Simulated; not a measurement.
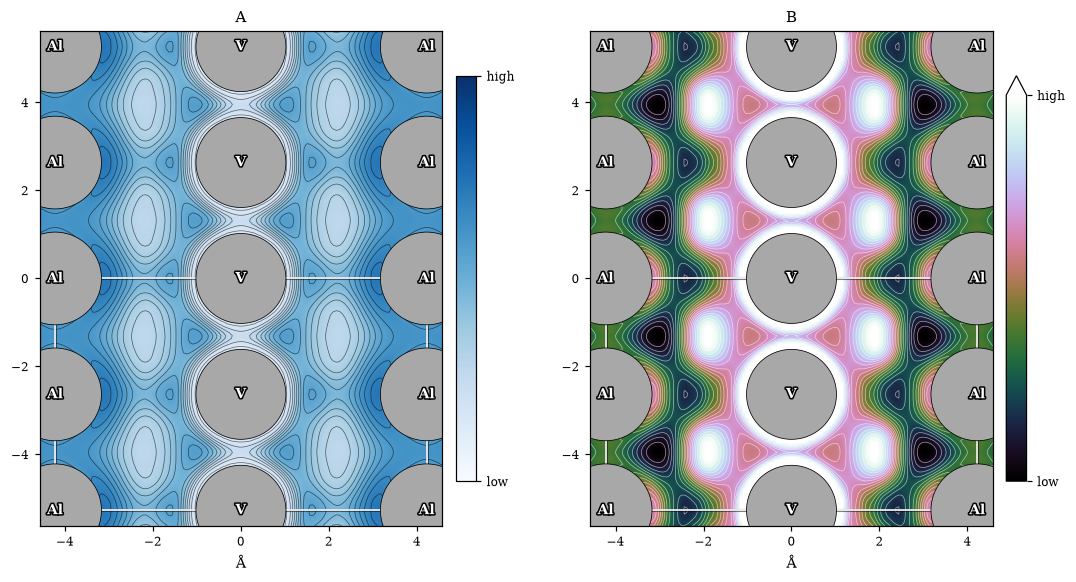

AlV3: 2 fields on the (110) plane of the conventional cell, with unlabelled colour scales. Grey discs cover the atomic cores.

Space group Cmmm; a cell that goes back to a database of computed crystals (as listed there, or changed since), not necessarily the ambient phase; computed pressure about −3 GPa in this cell; the program warned that a starting moment wasn't kept; spin-polarised, but the moments vanished.

Level of theory: DFT r2SCAN, scalar-relativistic, plane waves, PAW.

```cif
data_structure
_symmetry_space_group_name_H-M 'P 1'
_symmetry_Int_Tables_number 1
_cell_length_a 3.0840
_cell_length_b 4.2727
_cell_length_c 8.4484
_cell_angle_alpha 90.000
_cell_angle_beta 90.000
_cell_angle_gamma 90.000
_cell_volume 111.32
loop_
_atom_site_label
_atom_site_type_symbol
_atom_site_fract_x
_atom_site_fract_y
_atom_site_fract_z
_atom_site_occupancy
Al1 Al 0.00000 0.00000 0.00000 1
Al2 Al 0.50000 0.50000 0.00000 1
V1 V 0.00000 0.50000 0.74113 1
V2 V 0.50000 0.00000 0.74113 1
V3 V 0.00000 0.00000 0.50000 1
V4 V 0.50000 0.50000 0.50000 1
V5 V 0.00000 0.50000 0.25887 1
V6 V 0.50000 0.00000 0.25887 1
```

Which field does each panel show? The fields are: electron localisation function and valence pseudo-density.

Answer. Panel A: electron localisation function. Panel B: valence pseudo-density. From the grid: Al–Al (2.63 Å): ρ is about 0.24 e/Å³ halfway; the ELF peaks at about 0.60 between the atoms. V–V (2.63 Å): ρ at the midpoint is about 0.27 e/Å³; the ELF is about 0.25 at the midpoint: no localised pair shows between them.

Cost: the r2SCAN single point behind this (4 atoms in its input) took 7.4 min of wall time on one thread (processor not recorded). Command: `dft run input.yaml --threads 1 --pin off --max-ram 2560MiB --backend cpu --events-out ev --progress --plain --runs-dir out`. The program was a development build.
